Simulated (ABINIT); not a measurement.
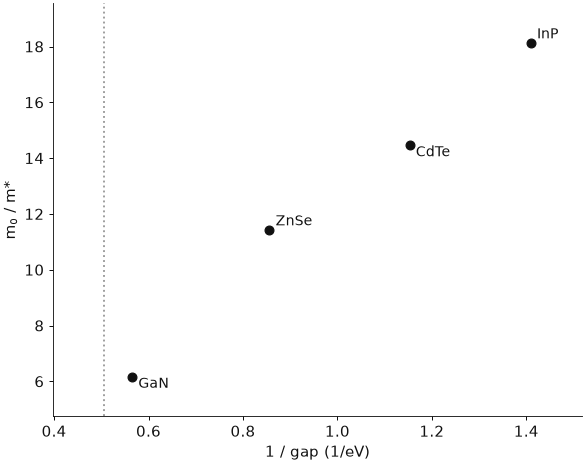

Inverse electron mass at the conduction-band bottom at Γ (harmonic mean of the principal masses, from density-functional perturbation theory in ABINIT) against the inverse direct gap on the same cell, functional and potentials, for zincblende compounds. No spin polarisation, no spin-orbit coupling; potentials: PseudoDojo NC SR LDA v0.4.1 standard, PseudoDojo NC SR PBE v0.4 stringent, PseudoDojo NC SR PBE v0.4.1 standard and PseudoDojo NC SR PBEsol v0.4.1 standard.

```csv
compound,functional,a (Å),gap at Γ (eV),m*/m0
InP,PBE,5.861,0.710,0.055
CdTe,PBE,6.410,0.867,0.069
ZnSe,PBEsol,5.668,1.168,0.088
GaN,LDA,4.507,1.769,0.162
```

### ZnS (PBEsol, a = 5.404 Å) has a gap of 1.975 eV (dotted line). Estimate its electron mass.

The two-band k·p rule m0/m* = 1 + Ep/Eg turns each pair into an energy Ep: InP 12.1, CdTe 11.7, ZnSe 12.2 and GaN 9.2 eV, with a median of 11.9 eV. Ep varies from compound to compound, so the gap fixes the mass only roughly. With the median, m*/m0 = 1/(1 + 11.9/1.975) = 0.142. The run gives 0.161 (Ep = 10.3 eV), so the estimate is 12 % low.

This Ep is only what the two-band rule gives at this level of theory; tabulated Kane energies are larger. An understated gap makes such a mass too light. Spin-orbit coupling is left out, which matters for Te, In and Se. The usual form of GaN is wurtzite.

Run times: 10 timed runs behind this (inputs of 2 atoms) took 16 s to 2.8 min of wall time each (median 52 s), on 1 to 4 threads or MPI ranks of various AMD EPYC, Arm Neoverse and Intel Xeon processors. For example: LDA single point, 16 s on one thread; PBE single point (2 runs), 22 s to 1.9 min each on one thread. Launch command of the longest: `abinit run.abi > log 2>&1`. This isn't a like-for-like benchmark. The hosts were shared with other jobs.
